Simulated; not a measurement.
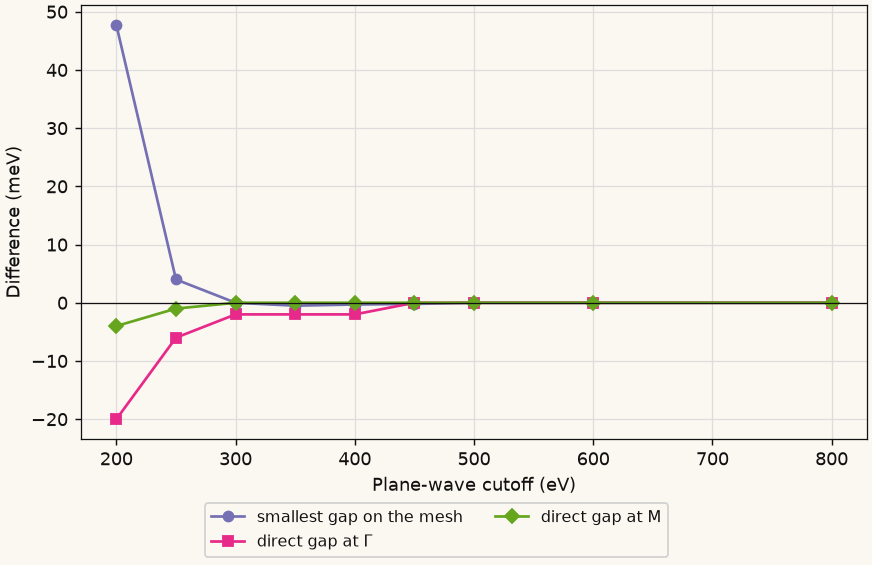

Gaps of Se, space group P3_121 (No. 152), 3 atoms in the cell (a = 4.366 Å, c = 4.954 Å (hexagonal axes)) as the plane-wave cutoff is raised, all else fixed. The plot shows differences from the last run. Method: r2SCAN, built-in PAW, spin-orbit coupling, no magnetisation, 6×6×5 k mesh, Methfessel-Paxton smearing of 0.1 eV.

Q: How well are these gaps converged with the plane-wave cutoff?

A: The smallest gap on the mesh starts +48 meV from the last run and stays within 10 meV of it from 250 eV on. The direct gap at Γ starts −20 meV from the last run and stays within 10 meV of it from 250 eV on. The direct gap at M stays within 10 meV of the last run throughout.

| plane-wave cutoff | smallest gap on the mesh (eV) | direct gap at Γ (eV) | direct gap at M (eV) |
| --- | --- | --- | --- |
| 200 eV | 1.507 | 2.517 | 3.246 |
| 250 eV | 1.464 | 2.531 | 3.249 |
| 300 eV | 1.460 | 2.535 | 3.250 |
| 350 eV | 1.459 | 2.535 | 3.250 |
| 400 eV | 1.459 | 2.535 | 3.250 |
| 450 eV | 1.459 | 2.537 | 3.250 |
| 500 eV | 1.460 | 2.537 | 3.250 |
| 600 eV | 1.460 | 2.537 | 3.250 |
| 800 eV | 1.460 | 2.537 | 3.250 |

The PAW data sets were made with another functional. LDA, GGA and most meta-GGA functionals understate gaps.

Time and hardware: 9 timed runs behind this needed 23 to 95 s of wall time each (median 48 s), on 2 threads of Intel Xeon at 2.5 GHz (Skylake/Cascade Lake). Launch command: `dft run input.yaml --threads 2 --pin off --max-ram 5632MiB --backend cpu --events-out ev --progress --plain --runs-dir out`. The hosts were shared with other jobs. The program was a development build.
